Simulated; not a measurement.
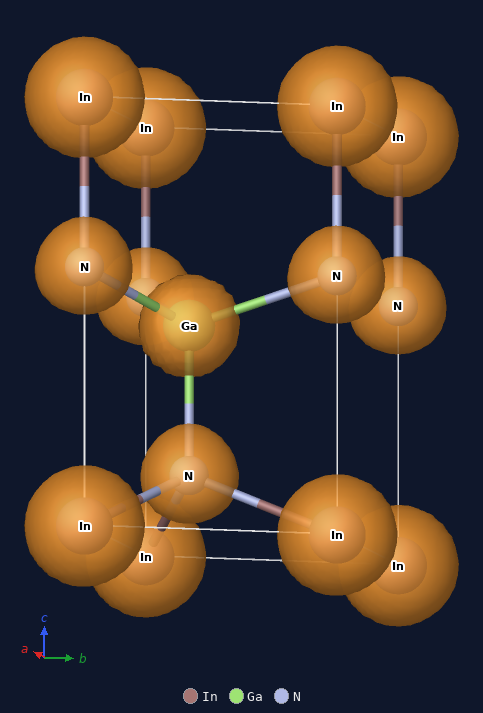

Figure. InGaN2. Isosurface of the valence pseudo-density at 1.5 e/Å³ (orange), seen at an oblique angle. Sticks mark near contacts.

Space group P3m1; a cell that goes back to a database of computed crystals (as listed there, or changed since), not necessarily the ambient phase; started from the database structure prototype, which need not be the ambient phase.

All numbers below come from DFT, r2SCAN, plane waves, PAW.

Core electrons are frozen (PAW), and the valence fields are smoothed inside the atomic spheres.

```
CELL_PARAMETERS angstrom
3.35939 0.00000 0.00000
-1.67969 2.90931 0.00000
0.00000 0.00000 5.50482
ATOMIC_POSITIONS crystal
In 0.00000 0.00000 0.99763
Ga 0.66667 0.33333 0.49548
N 0.66667 0.33333 0.14620
N 0.00000 0.00000 0.60229
```

**How is the density connected at this value?**

At this value the density breaks into separate islands; it holds about 60 % of the electrons treated as valence (semicore included). It bridges none of the near contacts. It is pinched off along the shortest Ga–N (1.92 Å), In–N (2.10 Å), Ga–N (2.03 Å) and In–N (2.18 Å) contacts. On the grid the lowest density along these lines, outside the cores, is 0.76 e/Å³ (Ga–N, 1.92 Å), 0.64 e/Å³ (In–N, 2.10 Å), 0.62 e/Å³ (Ga–N, 2.03 Å) and 0.56 e/Å³ (In–N, 2.18 Å).

Timing: the r2SCAN single point behind this (4 atoms in its input) needed 12 s of wall time on 4 threads of Arm Neoverse V1, with a peak memory of 0.59 GiB. Command: `dft run input.yaml --threads 4 --pin off --max-ram 4608MiB --backend cpu --events-out ev --progress --plain --runs-dir out`. The host was shared, and the program was a development build.
